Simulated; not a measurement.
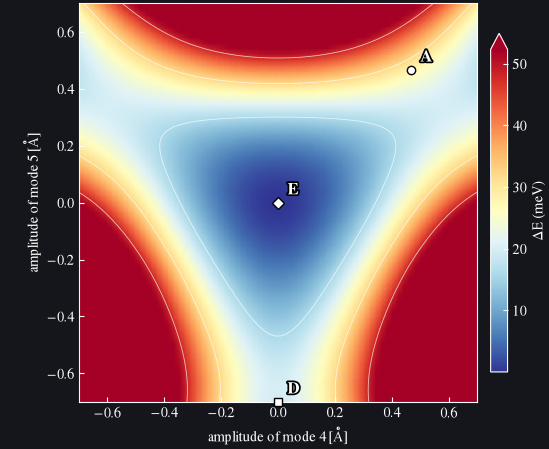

K (P6_3/mmc, No. 194; 2 atoms in the cell). The energy is mapped over two normal modes frozen in (zone-centre modes of the 2-atom cell of this scan). The first coordinate is: amplitude of mode 4 (32 cm⁻¹), largest displacement; the second: amplitude of mode 5 (32 cm⁻¹), largest displacement. Nothing is relaxed (the cell and all other modes fixed). Grid: 7 × 7 points; 28 points were computed and 21 follow by symmetry. Points are written as (first, second). All energies are given in meV per cell relative to the lowest grid point. Method: DFT PBEsol, scalar-relativistic, plane waves, PAW. Settings: cutoff 420 eV, k-mesh 12×12×6 in the order of the run's cell vectors, gaussian smearing 0.15 eV, no spin polarisation.

The picture shows a smooth colour map with a few white contour lines, one colour for all values above the top of the scale, lettered points. Between grid points the surface is interpolated.

Is D the lowest point of the computed grid?

No. D lies 20 meV above the lowest grid point, which is at (0.000 Å, 0.000 Å).

Rank the lettered points by energy, lowest first.

E (0 meV), D (20 meV), A (28 meV).

The run behind this (2 atoms in its input) took 9.7 min of wall time on one thread of Arm Neoverse V2. The command was `dft run input.yaml --threads 1 --pin off --max-ram 2048MiB --backend cpu --events-out ev --progress --plain --runs-dir out`. The host was shared with other jobs. The program was a development build.
